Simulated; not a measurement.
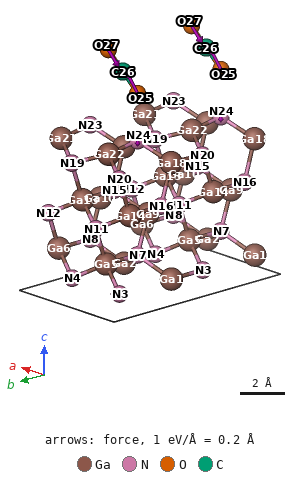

Starting geometry of a slab of composition Ga12CN12O2 (cut from the P6_3mc phase) with the computed forces as purple arrows. The picture is a ball-and-stick view of the 1 × 2 repeat of the cell, outlined in the plane, without the vacuum (origin shifted), seen from a free direction.

Case: 1 CO2 a cell, tilted, over a top N site. The slab is the (1 0 0) face of GaN with CO2 on it. 12 atoms are held fixed.

Method: DFT PBE+D3(BJ), scalar-relativistic, plane waves, PAW. (plane-wave cutoff 420 eV; k-point mesh 3 × 3 × 1; occupations gaussian; smearing width 0.05 eV; no spin polarisation; dipole correction; atoms relaxed in a fixed cell; force threshold 0.04 eV/Å; at most 100 steps)

### Is this structure relaxed? If not, where do the atoms go?

It isn't relaxed: the largest force vector, on an O atom, is 6.24 eV/Å. The final displacements have little in common with the starting forces (cosine between the two patterns 0.17). The atom that moves furthest is an O atom (2.64 Å at 21° to the normal (−c side)). Largest moves by element: O 2.64 Å, C 2.31 Å, Ga 0.60 Å, N 0.22 Å. The cell stays as it was. Among the contacts that change: Ga–O 4.796 → 2.084 Å, Ga–O 4.242 → 2.121 Å, C–N 3.387 → 1.403 Å, Ga–N 1.825 → 2.104 Å. New bonds form: C–N (3.39 → 1.40 Å), Ga–O (4.24 → 2.12 Å), Ga–O (4.80 → 2.08 Å). Bond angles that change, for instance: O–C–O 180.0° → 126.7°, N–Ga–N 118.5° → 97.5°, N–Ga–N 118.5° → 97.8°. The energy falls by 2.346 eV per cell of the calculation in 42 accepted moves (48 points after the start). Largest force component: 5.6 eV/Å at the start, 0.036 eV/Å at the end. The line search rejected the trial steps at points 23, 32, 38, 40, 47 of the run, counted from 0. 1 step only repeated the SCF at the same geometry. The forces were under the threshold at step 41, but the run went on from there. Cost: 15 min on 4 threads of AMD EPYC 9R14 (Zen 4) (shared host), peak memory 2.8 GiB.

Limits of the set-up: the periodic images lie only 5.2 Å apart, so the values are limited by the cell's size.
